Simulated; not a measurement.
# Geometry relaxation of GdSi7O16 (charge −1) (part 4 of 4)

GdSi7O16 (defect cell, 24 atoms in the cell, total charge −1); DFT PBEsol, scalar-relativistic, plane waves, PAW, spin-polarised; cutoff 420 eV, 2×2×2 k-mesh, Gaussian smearing of 0.02 eV, collinear spins. The structure derives from a Materials Project entry. It belongs to a series of runs on one base structure; here: Gd_Si, charge -1, atoms relaxed at the host's cell.

Geometry of the input (Å; fractional positions):
```
-4.9818  -4.9818  0.0000
-4.9818  4.9818  0.0000
0.0000  0.0000  -7.3354
Gd 0.5000  0.0000  0.5000
Si 0.5000  0.5000  0.0805
Si 1.0000  0.5000  0.5000
Si 1.0000  1.0000  -0.0805
Si 0.1997  0.2135  0.2325
Si 0.2865  0.6997  0.7675
Si 0.8003  0.7865  0.2325
Si 0.7135  0.3003  0.7675
O  0.2569  0.0180  0.3300
O  0.3319  0.5997  0.9623
O  0.9451  0.6737  0.3666
O  0.8423  0.1075  0.7942
O  0.0997  0.1681  0.0377
O  0.1737  0.5549  0.6334
O  0.6075  0.6577  0.2058
O  0.5180  0.2431  0.6700
O  0.3925  0.3423  0.2058
O  0.4820  0.7569  0.6700
O  0.9003  0.8319  0.0377
O  0.8263  0.4451  0.6334
O  0.0549  0.3263  0.3666
O  0.1577  0.8925  0.7942
O  0.7431  0.9820  0.3300
O  0.6681  0.4003  0.9623
```

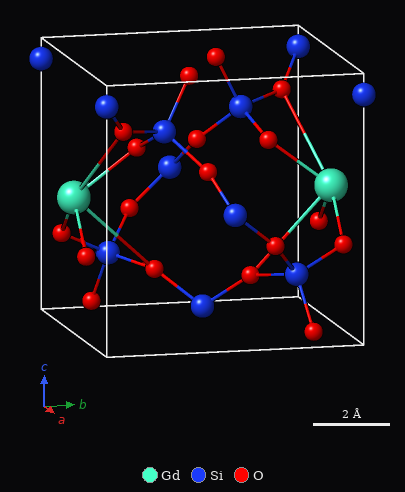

Figure 1. The geometry at step 7 of the log (ball-and-stick view of the cell of the calculation, seen slightly off an axis).

Trajectory as extended XYZ, continued
```
24
Lattice="-4.9818 -4.9818 0.0000 -4.9818 4.9818 0.0000 0.0000 0.0000 -7.3354" Properties=species:S:1:pos:R:3:forces:R:3 step=7 energy=-22574.75210
Gd   -2.4909   -2.4909   -3.6677    0.0000   0.0000   0.0000
Si   -4.9818    0.0000   -0.5693    0.0000   0.0000  -0.0098
Si   -7.4726   -2.4909   -3.6677    0.0000   0.0000   0.0000
Si   -9.9635    0.0000    0.5693    0.0000   0.0000   0.0098
Si   -2.0510    0.0376   -1.7178    0.0071  -0.0046  -0.0021
Si   -4.9442    2.0510   -5.6176   -0.0046  -0.0071   0.0021
Si   -7.9125   -0.0376   -1.7178   -0.0071   0.0046  -0.0021
Si   -5.0193   -2.0510   -5.6176    0.0046   0.0071   0.0021
O    -1.3602   -1.2254   -2.3841   -0.0007   0.0078   0.0005
O    -4.6059    1.3295   -7.0445   -0.0009  -0.0025   0.0074
O    -8.0204   -1.3251   -2.7009   -0.0048   0.0030   0.0086
O    -4.7095   -3.6624   -5.8486    0.0051   0.0025  -0.0024
O    -1.3295    0.3758   -0.2909    0.0025  -0.0009  -0.0074
O    -3.6567    1.9431   -4.6345   -0.0030  -0.0048  -0.0086
O    -6.3011    0.2723   -1.4868   -0.0025   0.0051   0.0024
O    -3.7563   -1.3602   -4.9514   -0.0078  -0.0007  -0.0005
O    -3.6624   -0.2723   -1.4868    0.0025  -0.0051   0.0024
O    -6.2072    1.3602   -4.9514    0.0078   0.0007  -0.0005
O    -8.6340   -0.3758   -0.2909   -0.0025   0.0009  -0.0074
O    -6.3068   -1.9431   -4.6345    0.0030   0.0048  -0.0086
O    -1.9431    1.3251   -2.7009    0.0048  -0.0030   0.0086
O    -5.2540    3.6624   -5.8486   -0.0051  -0.0025  -0.0024
O    -8.6033    1.2254   -2.3841    0.0007  -0.0078   0.0005
O    -5.3576   -1.3295   -7.0445    0.0009   0.0025   0.0074
```

Key numbers

```tsv
quantity	value
outcome	converged
electrons treated	143
free energy	−22574.7521 eV
Fermi energy	4.330 eV
gap on the k-point mesh	4.22 eV
net moment of the cell	7.00 μB
integrated absolute moment	7.05 μB
final volume	364.10 Å³
largest force (length of the vector) at the end	0.010 eV/Å
hardware	8 threads of Arm Neoverse V1, 24 GiB of memory available, shared host
wall time	16 s (CPU time 1.9 min)
peak memory	0.76 GiB
```

The electronic state found may not be the lowest one. The cell is charged and computed with a neutralising background, so its energy and pressure depend on the cell and aren't those of a real crystal. Semilocal DFT without U tends to delocalise the f electrons of such compounds and to underestimate the gap.
